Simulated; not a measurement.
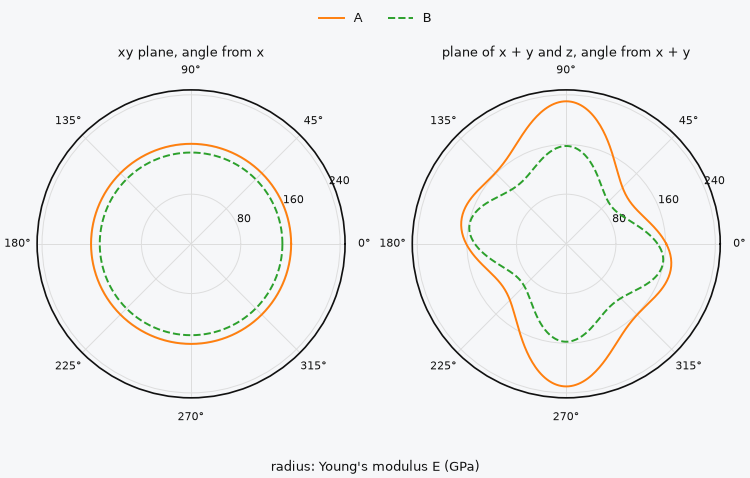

The figure compares two calculations of the directional Young's modulus. The first is for ZrS₂, space group P-3m1 (No. 164).

The given structure:
```xyz
3
Lattice="3.4668 0.0000 0.0000 -1.7334 3.0023 0.0000 0.0000 0.0000 5.2738" Properties=species:S:1:pos:R:3 pbc="T T T"
Zr    0.0000    0.0000    0.0000
S     0.0000    2.0016    1.4937
S     1.7334    1.0008    3.7801
```

How it was computed, with an electronic-structure code: elastic stress-strain coefficients at zero temperature from small strains of the given cell, Voigt order xx yy zz yz xz xy, Cartesian axes of the cell vectors; plane waves with PAW datasets, Γ-centred k mesh. Level: PBEsol, no spin polarisation.

- wave cutoff: 420 eV
- k mesh: 12×12×8
- occupations: Gaussian
- smearing width: 0.01 eV
- ions: relaxed
- strain amplitude: 0.005

In the second, the cell is compressed by 9.2 % in volume, to 16.62 Å³/atom, with its shape relaxed.

> Which of A and B is the second calculation, and what did the change do?

A. The bulk modulus rises from 96.3 to 130.6 GPa (+36 %), the shear modulus rises from 51.5 to 62.0 GPa (+20 %), the least Young's modulus over all directions rises from 89.5 to 117.0 GPa (+31 %) and the largest rises from 170.3 to 229.6 GPa (+35 %). The shift of the bulk modulus amounts to a pressure derivative K′ = −d ln K/d ln V of 3.17.

For both, limits of the calculation: metal sensitive to the k mesh; narrow smearing for a metal.

Run times: of two timed runs behind this (PBEsol elastic-constant; inputs of 3 atoms), the shorter took 1.9 min of wall time and the longer 2 min, on one thread of AMD EPYC 9R45 (Zen 5). Launch command: `dft run input.yaml --threads 1 --pin off --max-ram 3072MiB --backend cpu --events-out ev --progress --plain --runs-dir out`. The hosts were shared, and the program was a development build.
